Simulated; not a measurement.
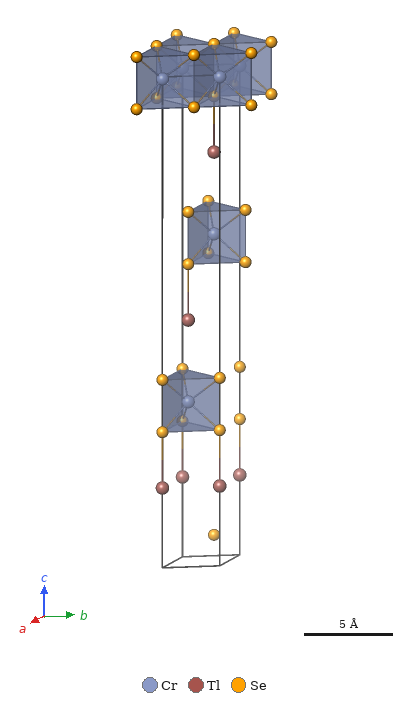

The structure as given in the input (polyhedral view of the cell 3 times as large as that of the calculation, set on its symmetry axes, seen slightly off an axis; polyhedra are completed across the faces of the cell). An atom can appear more than once, as a periodic image.

TlCrSe2: single-point calculation (part 1 of 2)

TlCrSe2 (R3m, 4 atoms in the cell), computed with DFT, PBEsol, PAW with the program's default frozen-core files, scalar-relativistic, spin-polarised.

The structure derives from a Materials Project entry. It belongs to a series of runs on one base structure; here: total moment held at 0.23 μB, PAW files.

The program's output:
```
Warning: output.stress: scf.convergence.dr2_threshold = 1e-7 eV (the SCF's general default) is looser than the 4e-10 eV advised for a printed stress (1e-10 eV for each atom of the cell: 4). What an SCF threshold leaves in a stress goes as its square root, and in the free energy as the threshold itself, and one threshold admits the most on a small cell: of the crystals measured, under no hybrid functional and no lock of the moments, on runs that ended without the residual-converged pass, on stresses that held no estimate of that error, the worst erred by over 100 MPa in a component at 1e-7 eV an atom and by under 5 at 1e-10. Set scf.convergence.dr2_threshold to 4e-10 eV or tighter. The threshold is an SCF's pass mark: one that does not reach it within its budget of iterations ends unconverged, or closes short of it on a stop that the run arms, and scf.convergence.dr2_threshold's page says what that costs each kind of run
basis.fft_grid_basis auto: the FFT boxes are laid along the combinations [[1, -1, 0], [0, 1, 0], [0, -1, 1]] of the cell's own vectors, 3.320, 9.728 and 3.320 Å long. The dense box has 24×72×24 points. Along the cell's own vectors, as sized, it would have 72×72×72, 9.00 times as many. Of the 6 symmetry operations that the crystal satisfies within crystal.symmetry.tolerance (time reversal apart; of a slab, those that keep its plane) the dense box along the cell's own vectors carries 6, and the one as laid loses 4 of those. basis.fft_grid_basis: typed keeps the cell's own vectors: state it where this run's energies or levels are differenced outside the engine with another run's, or held beside a run that keeps those vectors. Those combinations have planes normal to reciprocal vector 3, as the cell's own vectors have. Each planar average written beside output.write_density, output.write_potential has a row for each plane of the box: 24. The volumetric files lie along those combinations, not along the cell's own vectors: a cube or XSF file states them, and fields.json those of NumPy files.
Engine: dft, aarch64-unknown-linux-gnu
Pseudopotentials: kind: paw
Pseudopotential: Cr, paw, valence charge 14, recommended cutoff 420 eV (normal), Cr.paw
Pseudopotential: Tl, paw, valence charge 13, recommended cutoff 420 eV (normal), Tl.paw
Pseudopotential: Se, paw, valence charge 16, recommended cutoff 420 eV (normal), Se.paw
Functional definition: PBEsol
  exchange = pbesol_x
  correlation = pbesol_c
Crystal: 4 atoms, lattice volume = 91.064 Å³
Basis set: ecut = 420 eV, 1801 PW (Γ), FFT grids on a1−a2, a2, −a2+a3, exchange–correlation on 48×144×48 points (8 copies of the dense FFT grid, shifted against one another)
Bands: 36, of which v1, the nominal top of the filled ones, is band 30 counted from 1 (29 counted from 0)
Symmetry: 6 space group operations
Space group: R3m (ITA 160), of the structure as read, at distance tolerance 4.5e-5 Å
Magnetic group: BNS 160.65 (UNI 1295), of the structure as read, at distance tolerance 4.5e-5 Å
k-points: 116 of 1000 (time reversal used)
Non-local potential: Cr, projectors of the file, l = 0: 3, l = 1: 2, l = 2: 3, l = 3: 1
Non-local potential: Tl, projectors of the file, l = 0: 2, l = 1: 2, l = 2: 2, l = 3: 1
Non-local potential: Se, projectors of the file, l = 0: 2, l = 1: 2, l = 2: 3, l = 3: 1
PAW form: soft (Blöchl's): semilocal exchange-correlation on the pseudo side does not see the compensation charge
PAW frozen core: Cr, regenerated for the run's functional, and the local potential with it (the file was generated under x = pbe(κ = 0.804, μ = 0.2195149727645171), c = pbe(β = 0.06672455060314922))
PAW frozen core: Tl, regenerated for the run's functional, and the local potential with it (the file was generated under x = pbe(κ = 0.804, μ = 0.2195149727645171), c = pbe(β = 0.06672455060314922))
PAW frozen core: Se, regenerated for the run's functional, and the local potential with it (the file was generated under x = pbe(κ = 0.804, μ = 0.2195149727645171), c = pbe(β = 0.06672455060314922))
PAW one-centre angular grid: Cr, 590 points (default); XC on 64 Gauss nodes
PAW one-centre angular grid: Tl, 590 points (default); XC on 64 Gauss nodes
PAW one-centre angular grid: Se, 590 points (default); XC on 64 Gauss nodes
Initial density: superposition of atomic densities (chi_scale 0.1, normalization cell, long waves 24 % of neutral atoms (reshape's long-wave potential 1.24 eV rms, cloud 2.65 Å wide))
Starting moments: Σ|m| = 0.23 μB on 1 of 4 sites
Initial wavefunctions: pseudopotential atomic-orbital guess
Functional: x = pbesol(κ = 0.804, μ = 0.12345679012345678), c = pbesol(β = 0.046)
SCF iter   1: F=—  HF=-25498.718166 eV  |F-HF|=—  |Δ(HF+E_count)|=         —  Δρ=4.61e-2 (↑4.61e-2 ↓4.47e-2)  dr2=3.69e1  dr2_m=2.15e-3  M=0.230 μB ∫|m|=0.264 μB  β_m=0.30  ethr=3.10e-3  ⟨swp⟩=6.1  Hψ=29790  notcnv=0
preconditioner: auto → Kerker (q_TF=auto, 2.538 Å⁻¹)  [metal: Δε(μ)=0.007 eV  Ē_g=10.663 eV  σ=0.050 eV  W_gap=0.04  n_scr=30 (ndim 8)  ℏωp=21.7 eV  f_vac=0.014  D(μ)=3.25/eV (n_scr^D=30)]
spin=Collinear: Kerker preconditioning applied to the charge; magnetization (m = ρ↑ − ρ↓) channel mixes plain (no charge-response kernel on spin).
SCF iter   2: F=—  HF=-25497.192726 eV  |F-HF|=—  |Δ(HF+E_count)|=    1.53e0  Δρ=3.20e-2 (↑3.20e-2 ↓3.20e-2)  dr2=1.32e1  dr2_m=7.97e-4  M=0.230 μB ∫|m|=0.273 μB  β_m=0.31  ethr=3.10e-3  ⟨swp⟩=3.0  Hψ=16457  notcnv=0  defer=198
SCF iter   3: F=—  HF=-25496.320502 eV  |F-HF|=—  |Δ(HF+E_count)|=   8.72e-1  Δρ=2.80e-2 (↑2.79e-2 ↓2.80e-2)  dr2=1.41e1  dr2_m=6.25e-4  M=0.230 μB ∫|m|=0.286 μB  β_m=0.20  ethr=3.10e-3  ⟨swp⟩=3.0  Hψ=13675  notcnv=0  defer=167
SCF iter   4: F=—  HF=-25495.187575 eV  |F-HF|=—  |Δ(HF+E_count)|=    1.13e0  Δρ=1.02e-2 (↑1.02e-2 ↓8.84e-3)  dr2=2.93e0  dr2_m=2.28e-3  M=0.230 μB ∫|m|=0.322 μB  β_m=0.38  ethr=3.10e-3  ⟨swp⟩=2.3  Hψ=11686  notcnv=0  defer=158
SCF iter   5: F=—  HF=-25494.664695 eV  |F-HF|=—  |Δ(HF+E_count)|=   5.23e-1  Δρ=8.94e-3 (↑8.94e-3 ↓5.81e-3)  dr2=1.80e-1  dr2_m=5.32e-3  M=0.230 μB ∫|m|=0.319 μB  β_m=0.49  ethr=3.10e-3  ⟨swp⟩=2.6  Hψ=11261  notcnv=0  defer=137
SCF iter   6: F=—  HF=-25494.639568 eV  |F-HF|=—  |Δ(HF+E_count)|=   2.51e-2  Δρ=4.13e-3 (↑2.78e-3 ↓4.13e-3)  dr2=1.11e-1  dr2_m=1.83e-3  M=0.230 μB ∫|m|=0.327 μB  β_m=0.64  ethr=3.05e-4  ⟨swp⟩=2.6  Hψ=11711  notcnv=0  defer=79
SCF iter   7: F=—  HF=-25494.630818 eV  |F-HF|=—  |Δ(HF+E_count)|=   8.75e-3  Δρ=2.71e-3 (↑2.71e-3 ↓1.32e-3)  dr2=1.07e-2  dr2_m=1.84e-3  M=0.230 μB ∫|m|=0.365 μB  β_m=0.66  ethr=1.89e-4  ⟨swp⟩=2.5  Hψ=9665  notcnv=0  defer=68
SCF iter   8: F=—  HF=-25494.630677 eV  |F-HF|=—  |Δ(HF+E_count)|=   1.41e-4  Δρ=1.36e-3 (↑1.36e-3 ↓1.11e-3)  dr2=1.31e-3  dr2_m=1.03e-3  M=0.230 μB ∫|m|=0.402 μB  β_m=0.72  ethr=1.82e-5  ⟨swp⟩=1.9  Hψ=9268  notcnv=0  defer=44
SCF iter   9: F=—  HF=-25494.631307 eV  |F-HF|=—  |Δ(HF+E_count)|=   6.30e-4  Δρ=1.02e-3 (↑1.02e-3 ↓6.27e-4)  dr2=5.92e-4  dr2_m=5.46e-4  M=0.230 μB ∫|m|=0.437 μB  β_m=0.86  ethr=2.23e-6  ⟨swp⟩=2.0  Hψ=11904  notcnv=0  defer=44
SCF iter  10: F=—  HF=-25494.632013 eV  |F-HF|=—  |Δ(HF+E_count)|=   7.06e-4  Δρ=1.07e-3 (↑1.07e-3 ↓2.36e-4)  dr2=4.43e-3  dr2_m=1.49e-4  M=0.230 μB ∫|m|=0.487 μB  β_m=0.93  ethr=1.00e-6  ⟨swp⟩=2.0  Hψ=11470  notcnv=0  defer=44  recentre
SCF iter  11: F=—  HF=-25494.631911 eV  |F-HF|=—  |Δ(HF+E_count)|=   1.02e-4  Δρ=1.76e-4 (↑1.76e-4 ↓1.28e-4)  dr2=5.12e-5  dr2_m=1.43e-5  M=0.230 μB ∫|m|=0.505 μB  β_m=0.88  ethr=1.00e-6  ⟨swp⟩=2.5  Hψ=14644  notcnv=0  defer=44
SCF iter  12: F=—  HF=-25494.631912 eV  |F-HF|=—  |Δ(HF+E_count)|=   8.79e-7  Δρ=6.42e-5 (↑5.03e-5 ↓6.42e-5)  dr2=2.25e-5  dr2_m=1.52e-7  M=0.230 μB ∫|m|=0.514 μB  β_m=0.89  ethr=8.68e-8  ⟨swp⟩=2.0  Hψ=15049  notcnv=0  defer=44
SCF iter  13: F=—  HF=-25494.631913 eV  |F-HF|=—  |Δ(HF+E_count)|=   9.30e-7  Δρ=7.17e-5 (↑7.17e-5 ↓6.57e-5)  dr2=3.32e-5  dr2_m=6.22e-8  M=0.230 μB ∫|m|=0.515 μB  β_m=0.94  ethr=3.82e-8  ⟨swp⟩=2.0  Hψ=9542  notcnv=0  defer=44
SCF iter  14: F=—  HF=-25494.631914 eV  |F-HF|=—  |Δ(HF+E_count)|=   9.46e-7  Δρ=9.56e-5 (↑9.56e-5 ↓6.65e-5)  dr2=4.36e-5  dr2_m=1.85e-7  M=0.230 μB ∫|m|=0.515 μB  β_m=0.63  ethr=3.82e-8  ⟨swp⟩=2.0  Hψ=9039  notcnv=0  defer=44
SCF iter  15: F=—  HF=-25494.631912 eV  |F-HF|=—  |Δ(HF+E_count)|=   1.73e-6  Δρ=4.51e-5 (↑4.51e-5 ↓2.98e-5)  dr2=9.24e-6  dr2_m=5.18e-8  M=0.230 μB ∫|m|=0.515 μB  β_m=0.81  ethr=3.82e-8  ⟨swp⟩=1.0  Hψ=8308  notcnv=0  defer=44
SCF iter  16: F=—  HF=-25494.631912 eV  |F-HF|=—  |Δ(HF+E_count)|=   4.05e-7  Δρ=1.30e-5 (↑1.30e-5 ↓8.95e-6)  dr2=7.83e-7  dr2_m=3.84e-9  M=0.230 μB ∫|m|=0.515 μB  β_m=0.86  ethr=1.57e-8  ⟨swp⟩=1.0  Hψ=8308  notcnv=0  defer=44
SCF iter  17: F=-25494.631911 eV  HF=-25494.631911 eV  |F-HF|=4.54e-9  |Δ(HF+E_count)|=   3.46e-8  Δρ=8.52e-7 (↑8.52e-7 ↓6.06e-7)  dr2=4.79e-9  dr2_m=5.05e-11  M=0.230 μB ∫|m|=0.515 μB  ethr=1.69e-10  ⟨swp⟩=7.0  Hψ=48292  notcnv=0
SCF 1 converged in 17 iterations: F = -25494.631911 eV  dr2 = 4.79e-9
  greatest PAW one-centre occupation: 1.000 electrons in one spin orbital (limit 2), on the Cr atom at site 0 (counted from 0), in its partial waves of l = 0
```

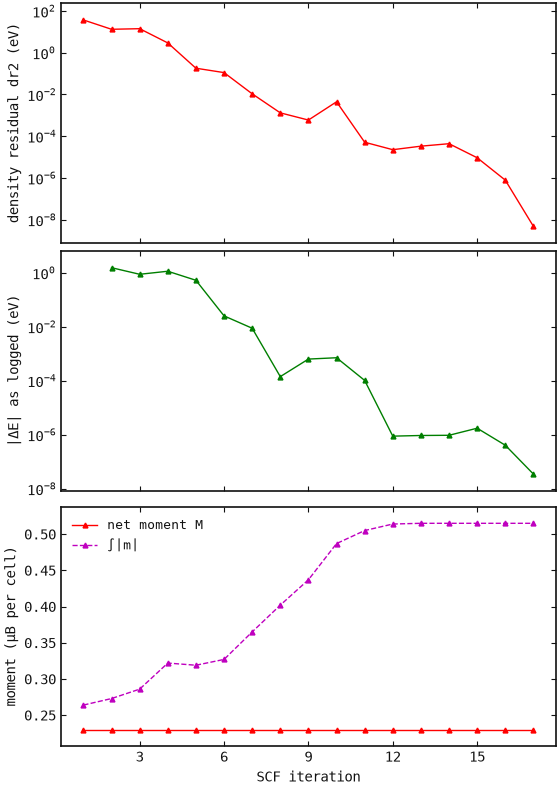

Convergence of the self-consistent field: density residual dr2, size of the energy change and magnetic moment against the SCF iteration. The residual comes down, with one marked jump up, by a factor of about 7, at step 10. The net moment stays at 0.2 μB per cell.

```
SCF converged after 17 iterations
Stability checked in part: among states of this total moment the steps that led to this state did not find it unstable. No probe was made; neither looks for a lower state of another moment (fixed_total_moment; see scf.lower_state_search)
Magnetization: 0.2300 μB (29.6150 up, 29.3850 down)
Absolute magnetization: 0.5122 μB (∫|ρ↑−ρ↓|, with the PAW one-centre terms)
Spin contamination: 0.0598 ħ² per cell (⟨S²⟩ above its minimum at these occupations)
Per-site moments (μB) at R_I (Å): [(0.3460856966607613, 1.0083467869411251), (-0.027649610597040967, 1.3425367239783657), (-0.02641251712302209, 1.0110277017632123), (-0.024706996823429223, 1.0083467869411251)]
Free energy (F): -25494.631911 eV
Harris-Foulkes:  -25494.631911 eV  (|F-HF|=4.54e-9)
Internal energy: -25494.606234 eV  (E = F + TS)
E sigma→0 (E₀):  -25494.619073 eV
Entropy (-TS):   -0.025678 eV (-6.419 meV/atom)
Fermi energy:    10.482911 (↑ 10.418766, ↓ 10.547056) eV
--- Per-component energies (eV) ---
  E_band       = -984.268320
  E_kinetic    = 913.312680
  E_local      = -9764.859109  (includes V_loc(G=0)·N_el)
  E_nonlocal   = -784.178165
  E_hartree    = 4622.603523
  E_xc         = -573.902932
  E_vxc        = -515.723907  (∫ρ·V_xc dr)
  E_paw        = -14920.979406  (= ΣΔE_a)
  E_vpaw       = -78.020414  (= ΣTr[D̂ρ^β])
  E_aug_tail   = -0.000731  (compensation charges beyond the density's cutoff)
  E_ewald      = -4988.817259
  E_core_change = 2.215165  (= ΣΔE_core)
  E_smearing   = -0.025678  (= −TS)
  E_closure    = 0.000000  (closes the sum)
  Σ components = -25494.631911   (vs F -25494.631911, Δ=0.00e0)
--- Forces (eV/Å), atoms counted from 1 ---
  atom   1  Cr     0.00000000    -0.00000000     0.02200167
  atom   2  Tl    -0.00000000     0.00000000    -0.03130655
  atom   3  Se     0.00000000     0.00000000     0.28789582
  atom   4  Se     0.00000000     0.00000000    -0.27859788
  max |Σ_I F_I| component: 6.94e-6 eV/Å
--- Stress (GPa, compression-positive) ---
       -4.023221       0.000000       0.000000
        0.000000      -4.023221      -0.000000
        0.000000      -0.000000      -3.790259
  P = ⅓ Tr σ = -3.9456 GPa (-39.456 kbar)
--- Band table (eV; the first three rows and the last of 232) ---
```

Timing: the run behind this (4 atoms in its input) took 73 s of wall time on 2 threads of Arm Neoverse V1, with a peak memory of 0.76 GiB. The command was `dft run input.yaml --threads 2 --pin off --max-ram 6144MiB --backend cpu --events-out ev --progress --plain --runs-dir out`. The host was shared, so the time is rough. The program was a development build.
